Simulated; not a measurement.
# A series of single points on TaO$_{2}$

System: TaO$_{2}$ (Amm2, 6 atoms in the cell).
Method: DFT PBEsol, scalar-relativistic, plane waves, PAW, no spin polarisation.

The 6 runs differ only in the geometry, by a shift of atoms along one path in a fixed cell. The shift s is measured from run 4: O6 moves along the Cartesian direction (0.71, 0.71, 0.00), and Ta1, Ta2, O3, O4 and O5 with it in fixed proportion. The structure derives from a Materials Project entry.

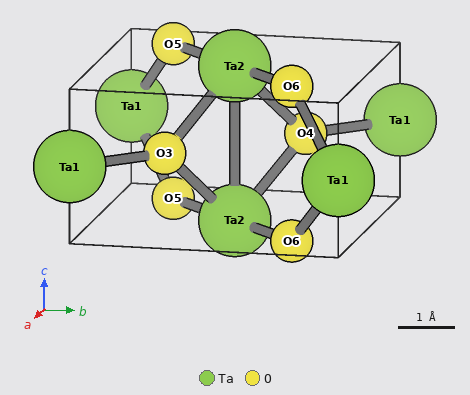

Figure 1. The structure of run 4 (ball-and-stick view of the cell of the calculation, seen slightly off an axis; atoms are numbered from 1 in the order of the input). An atom can appear more than once, as a periodic image.

### Input of run 4
```yaml
crystal:
  lattice:
    - [4.9509447767, 0.0, 0.0]
    - [0.0, 4.9509447767, 0.0]
    - [0.0, 0.0, 2.8508241395]
  atoms:
    - { symbol: Ta, position: [0.0011871261, 0.0011871261, 0.5] }
    - { symbol: Ta, position: [0.5002808525, 0.5002808525, 0.0] }
    - { symbol: O, position: [0.7158463223, 0.2889743035, 0.5] }
    - { symbol: O, position: [0.2889743035, 0.7158463223, 0.5] }
    - { symbol: O, position: [0.2027243148, 0.2027243148, 0.0] }
    - { symbol: O, position: [0.775852296, 0.775852296, 0.0] }
basis:
  ecutwfc: 420
kpoints:
  mp_grid: { grid: [10, 10, 16] }
hamiltonian:
  xc: pbesol
scf:
  occupations: { method: gaussian, width: 0.15 }
output:
  forces: true
  stress: true
  eigenvalues: true
```

Command:
```bash
dft run input.yaml --threads 2 --pin off --max-ram 5120MiB --backend cpu --events-out ev --progress --plain --runs-dir out
```

Lattice vectors (Å) and fractional positions of run 4:
```
   4.950945    0.000000    0.000000
   0.000000    4.950945    0.000000
   0.000000    0.000000    2.850824
Ta  0.001187  0.001187  0.500000
Ta  0.500281  0.500281  0.000000
O   0.715846  0.288974  0.500000
O   0.288974  0.715846  0.500000
O   0.202724  0.202724  0.000000
O   0.775852  0.775852  0.000000
```

Run 5 differs from it as follows:
```diff
-    - { symbol: Ta, position: [0.0011871261, 0.0011871261, 0.5] }
-    - { symbol: Ta, position: [0.5002808525, 0.5002808525, 0.0] }
-    - { symbol: O, position: [0.7158463223, 0.2889743035, 0.5] }
-    - { symbol: O, position: [0.2889743035, 0.7158463223, 0.5] }
-    - { symbol: O, position: [0.2027243148, 0.2027243148, 0.0] }
-    - { symbol: O, position: [0.775852296, 0.775852296, 0.0] }
+    - { symbol: Ta, position: [0.000593563, 0.000593563, 0.5] }
+    - { symbol: Ta, position: [0.5001404262, 0.5001404262, 0.0] }
+    - { symbol: O, position: [0.7146411659, 0.2877691471, 0.5] }
+    - { symbol: O, position: [0.2877691471, 0.7146411659, 0.5] }
+    - { symbol: O, position: [0.2080801621, 0.2080801621, 0.0] }
+    - { symbol: O, position: [0.7812081433, 0.7812081433, 0.0] }
```

### Results, with one run withheld

```csv
run,shift s of O6 (Å),"free energy per atom, from the lowest run given (meV)",pressure (GPa),force along the path (eV/Å)
1,−0.1500,191.41,11.87,12.047
2,−0.1125,123.35,8.24,9.742
3,−0.0375,28.50,2.94,5.529
4,0.0000,0.00,1.29,3.607
5,0.0375,?,?,?
6,0.2250,69.35,5.26,−7.564
```

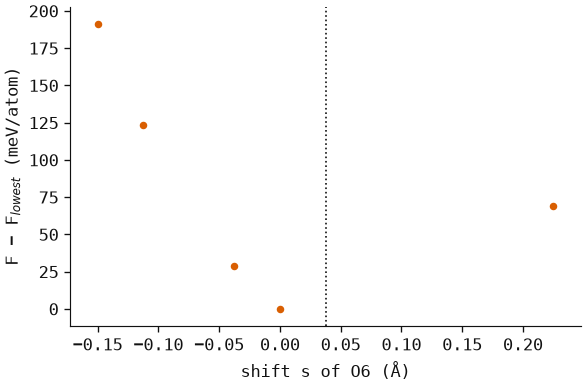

Figure 2. Free energy per atom of the runs given; the dotted line marks run 5.

Estimate the energy of run 5 from the others.

A cubic polynomial in the coordinate, fitted to the 5 runs given, misses them by at most 0.16 meV per atom. With x = s + 0.0150, it reads F = 9.8993 − 719.65 x + 4411.5 x² − 1586.8 x³ (meV per atom). At run 5 it gives −15.95 meV per atom, and the run itself gives −16.78. The slope of the fit gives a force −dF/ds of 1.617 eV/Å along the path (summed over the atoms that move), and the printed forces give 1.776 eV/Å. The fit has its minimum at s = 0.0705 Å.

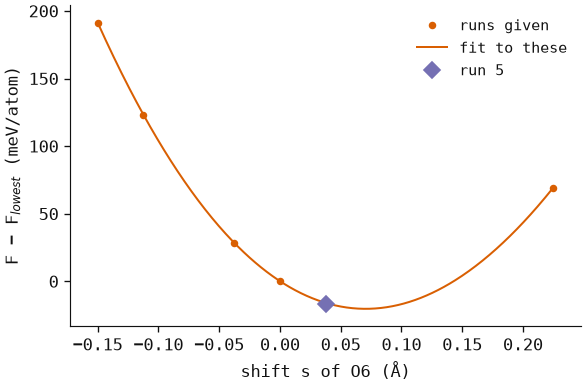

Figure 3. The fit and the withheld run.

### Output, shortened to warnings, some set-up lines, iterations and results (run 5)
```
Basis set: ecut = 420 eV, 1413 PW (Γ), exchange–correlation on 72×72×40 points (8 copies of the dense FFT grid, shifted against one another)
Symmetry: 4 space group operations
k-points: 279 of 1600 (time reversal used)
Initial density: superposition of atomic densities (neutral atoms: chi_scale 0, normalization atom), corrected by the library's trained network
[...]
SCF iter   1: F=—  HF=-21862.060355 eV  |F-HF|=—  |Δ(HF+E_count)|=         —  Δρ=1.72e-2  dr2=1.54e-1  ethr=1.77e-3  ⟨swp⟩=5.2  Hψ=36586  notcnv=0
SCF iter   2: F=—  HF=-21862.059658 eV  |F-HF|=—  |Δ(HF+E_count)|=   6.96e-4  Δρ=1.71e-2  dr2=1.38e-1  ethr=3.07e-4  ⟨swp⟩=2.0  Hψ=17047  notcnv=0  defer=250
SCF iter   3: F=—  HF=-21862.023466 eV  |F-HF|=—  |Δ(HF+E_count)|=   3.62e-2  Δρ=7.16e-4  dr2=2.12e-4  ethr=2.77e-4  ⟨swp⟩=2.0  Hψ=14411  notcnv=0  defer=250
SCF iter   4: F=—  HF=-21862.023535 eV  |F-HF|=—  |Δ(HF+E_count)|=   6.92e-5  Δρ=1.21e-4  dr2=7.27e-6  ethr=4.24e-7  ⟨swp⟩=2.0  Hψ=13272  notcnv=0  defer=219
SCF iter   5: F=—  HF=-21862.023498 eV  |F-HF|=—  |Δ(HF+E_count)|=   3.65e-5  Δρ=3.52e-5  dr2=6.04e-7  ethr=1.45e-8  ⟨swp⟩=2.1  Hψ=12600  notcnv=0  defer=215
SCF iter   6: F=—  HF=-21862.023499 eV  |F-HF|=—  |Δ(HF+E_count)|=   1.20e-7  Δρ=1.69e-5  dr2=1.41e-7  ethr=2.00e-10  ⟨swp⟩=10.0  Hψ=40046  notcnv=0
SCF iter   7: F=-21862.023499 eV  HF=-21862.023499 eV  |F-HF|=3.30e-9  |Δ(HF+E_count)|=   1.69e-8  Δρ=3.38e-6  dr2=6.43e-9  ethr=2.00e-10  ⟨swp⟩=5.0  Hψ=29355  notcnv=0
SCF 1 converged in 7 iterations: F = -21862.023499 eV  dr2 = 6.43e-9
SCF converged after 7 iterations
Free energy (F): -21862.023499 eV
Harris-Foulkes:  -21862.023499 eV  (|F-HF|=3.30e-9)
Internal energy: -21861.998771 eV  (E = F + TS)
E sigma→0 (E₀):  -21862.011135 eV
Entropy (-TS):   -0.024728 eV (-4.121 meV/atom)
Fermi energy:    13.731990 eV
--- Per-component energies (eV) ---
  E_band       = -335.367193
  E_kinetic    = 1432.194623
  E_local      = -2829.895781  (includes V_loc(G=0)·N_el)
  E_nonlocal   = 227.477334
  E_hartree    = 994.563374
  E_xc         = -724.099317
  E_vxc        = -779.906795  (∫ρ·V_xc dr)
  E_paw        = -17155.617895  (= ΣΔE_a)
  E_vpaw       = -374.372836  (= ΣTr[D̂ρ^β])
  E_aug_tail   = 0.010186  (compensation charges beyond the density's cutoff)
  E_ewald      = -3807.199740
  E_core_change = 0.568445  (= ΣΔE_core)
  E_smearing   = -0.024728  (= −TS)
  E_closure    = -0.000000  (closes the sum)
  Σ components = -21862.023499   (vs F -21862.023499, Δ=0.00e0)
--- Forces (eV/Å), atoms counted from 1 ---
  atom   1  Ta    -0.69896553    -0.69896553     0.00000000
  atom   2  Ta    -0.16924412    -0.16924412     0.00000000
  atom   3  O     -0.12123287    -0.12852451     0.00000000
  atom   4  O     -0.12852451    -0.12123287     0.00000000
  atom   5  O      0.55881779     0.55881779     0.00000000
  atom   6  O      0.55916736     0.55916736     0.00000000
  max |Σ_I F_I| component: 1.81e-5 eV/Å
--- Stress (GPa, compression-positive) ---
        0.242753       0.284421       0.000000
        0.284421       0.242753       0.000000
        0.000000       0.000000       0.447998
  P = ⅓ Tr σ = 0.3112 GPa (3.112 kbar)
```

Notes: Spin–orbit coupling is left out, which matters for Ta.

Cost: 6 timed runs behind this (PBEsol single point; inputs of 6 atoms) took 7.3 to 7.8 s of wall time each (median 7.7 s), on 2 threads of AMD EPYC 9R45 (Zen 5). The hosts were shared, so the times are rough. The program was a development build.
